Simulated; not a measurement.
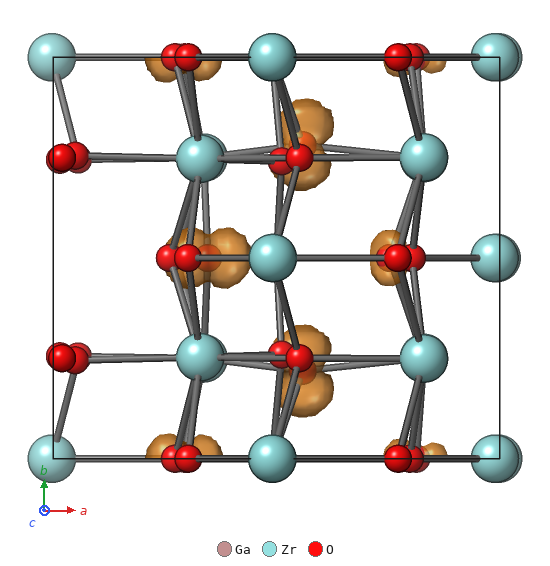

*Ga on a zirconium site in ZrO2 (48-site supercell, relaxed). Spin density (up less down): orange surfaces at +0.05, none at −0.05 e/Å³, in the supercell (defect at the centre) seen along the c axis.*

Host space group Pnma; k mesh 2×2×1, Gaussian smearing of 0.05 eV; spin-polarised. The host cell comes from a database of computed structures, not from a measurement. Periodic copies of the defect are only 6.9 Å apart, so its states may overlap. The defect started at one place with small seeded moments; other sites and spin states weren't tried.

Computed with DFT PBE, scalar-relativistic, plane waves, PAW.

In a PAW calculation such maps are meaningful between the atoms, not at the nuclei.

### How large is the moment, and where does it sit?

The supercell carries 1.0 μB.
- The unpaired spin is localised: about 65 % of it stands above the even share that like atoms far from the site hold, and about 25 % lies on the five atoms within 2.0 Å of the site, out of 48. The largest shares are on two O atoms 2.6 Å from the site (35 % together), one O atom 1.9 Å from the site (15 %) and one O atom 4.1 Å from the site (10 %).
- Shares are sums over atomic cells sized by the Bader volumes.
- Semilocal functionals spread out holes in oxides and halides, where they can trap themselves on one or two anions.

Time and hardware: 3 timed runs behind this (inputs of 48 atoms) took 18 s to 8.5 min of wall time each, on 4 threads of Arm Neoverse N1. Launch command: `dft run input.yaml --threads 4 --pin off --max-ram 10240MiB --backend cpu --events-out ev --progress --plain --runs-dir out`. The machines were shared with other jobs. The program was a development build.
